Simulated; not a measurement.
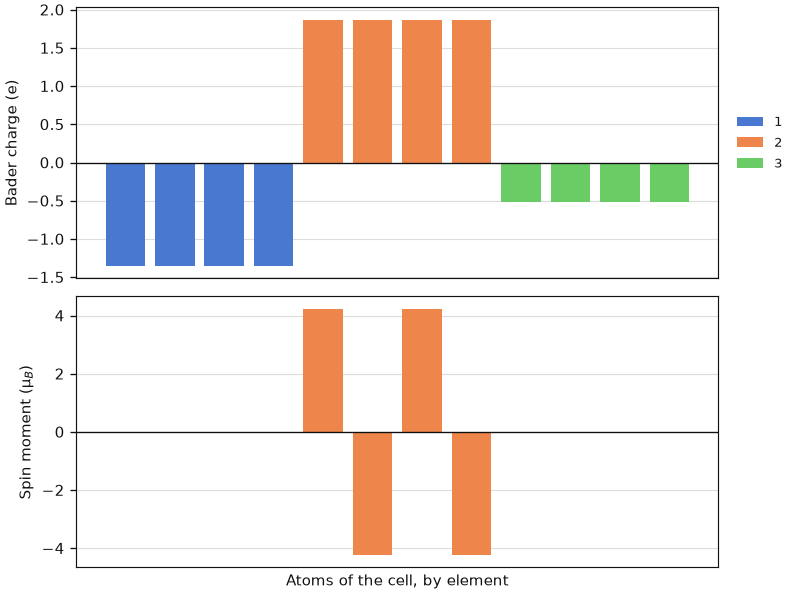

Bader charges of the atoms (positive: electrons lost), with their spin moments below.

Calculation on FeClO, space group Pmmn (No. 59), 12 atoms in the cell; a = 8.76 Å, b = 8.58 Å, c = 4.98 Å, α = 75.33°, β = 71.32°, γ = 33.35°.

Method: DFT with PBE, PAW plane waves, Ueff = 5.73 eV on Fe d; Ueff = 5.32 eV on O p, spin-polarised, 4×4×4 k mesh, 420 eV cutoff.

**Which number is which element?**

1 is O; 2 is Fe; 3 is Cl. The Bader charges are Fe +1.87 e, Cl −0.52 e and O −1.35 e.

The atoms aren't at rest in this cell (largest force 1.8 eV/Å), so the relaxed material can differ. The cell is at 12 GPa in this functional.

Cost: the run behind this (12 atoms in its input) took 2.1 min of wall time on 2 threads (processor not recorded). The program was a development build.
